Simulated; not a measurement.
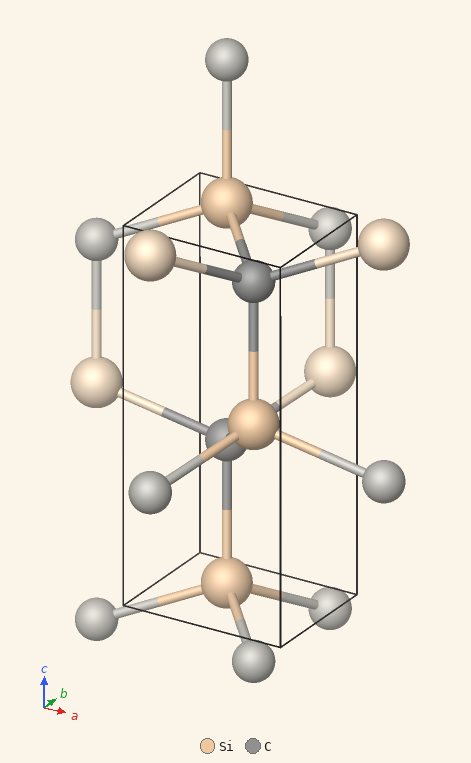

Ball-and-stick drawing of the structure, looking slightly off an axis. Atoms at the boundary of the simulation cell (the box) are drawn once for each face, edge or corner they touch. Atoms just outside the outline that bond to atoms inside are added, in fainter colours.

```xyz
4
Lattice="3.0918 0.0000 0.0000 -1.5459 2.6775 0.0000 0.0000 0.0000 5.0740" Properties=species:S:1:pos:R:3 pbc="T T T"
Si    0.0000    1.7850    0.0232
Si    1.5459    0.8925    2.5602
C     0.0000    1.7850    1.9303
C     1.5459    0.8925    4.4674
```

The numbers come from DFT PBEsol, scalar-relativistic, plane waves, PAW, using a basis cut at 420 eV, k-point mesh 12×12×6, Gaussian smearing of 0.02 eV, no spin polarisation.

Question: What net charge does each kind of atom have (Bader)?

Answer: Si +2.74 e; C -2.74 e.

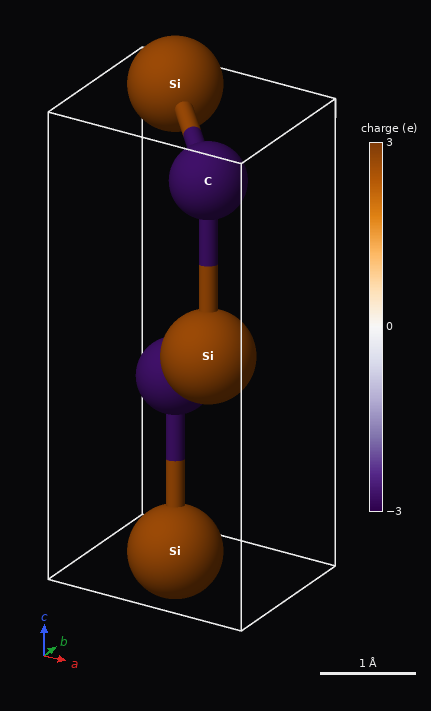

The atoms coloured by those charges.

The cell started as a structure as deposited in the Crystallography Open Database. Earlier steps of the study may have refined or changed the cell and positions. It was run through an electronic-structure code as a DFT input.

Time and hardware: a run of the PBEsol single point behind this (4 atoms in its input) took 84 s on one thread of Intel Xeon at 2.7 GHz, with a peak memory of 0.38 GiB. Launch command: `dft run input.yaml --threads 1 --pin off --max-ram 2560MiB --backend cpu --events-out ev --progress --plain --runs-dir out`. The host was shared, so the time is rough. The program was a development build.
